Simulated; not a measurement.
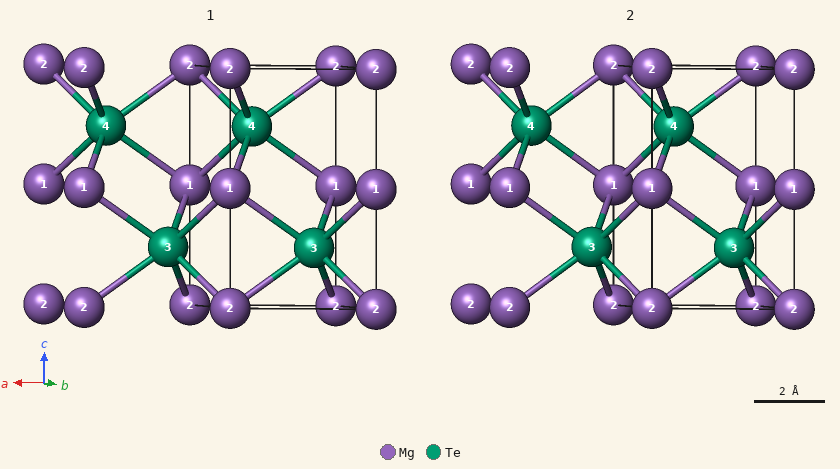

Two geometries of crystalline MgTe (built on the database structure type) at its r2SCAN-relaxed geometry: one is the relaxed structure, the other was perturbed away from it. Style: ball-and-stick. Shown: the cell of the calculation, repeated 2 × 1 × 1 with one cell outlined, from a free direction.

Level of theory: DFT, r2SCAN, plane waves, PAW. Settings: plane-wave cutoff 500 eV; k-point mesh 12 × 12 × 4; occupations fixed; no spin polarisation.

Which is the distorted one, and what does the distortion cost?

Structure 1 is the perturbed one. The cell is strained by +2.6 % along a and none across it (volume +2.6 %). The atoms were relaxed with r2SCAN under that strain, and this is a single point on that geometry. Energy change: +4.5 meV per atom. The pressure goes from 0.0 to −1.2 GPa. The principal stresses (compression positive) are −0.6 GPa along c, −1.0 GPa along [1 2 0], −2.0 GPa along a. The forces stay under 0.01 eV/Å. Some distances before and after: Mg–Te 2.975 → 2.975 to 3.014 Å. The space group (tolerance 0.01 Å) goes from P6_3/mmc (No. 194) to Cmcm (No. 63).

Time and hardware: of two timed runs behind this (r2SCAN single point; inputs of 4 atoms), the shorter took 8 s of wall time and the longer 17 s, on 4 threads of Arm Neoverse V1. Launch command: `dft run input.yaml --threads 4 --pin off --max-ram 4608MiB --backend cpu --events-out ev --progress --plain --runs-dir out`. The hosts were shared, and the program was a development build.
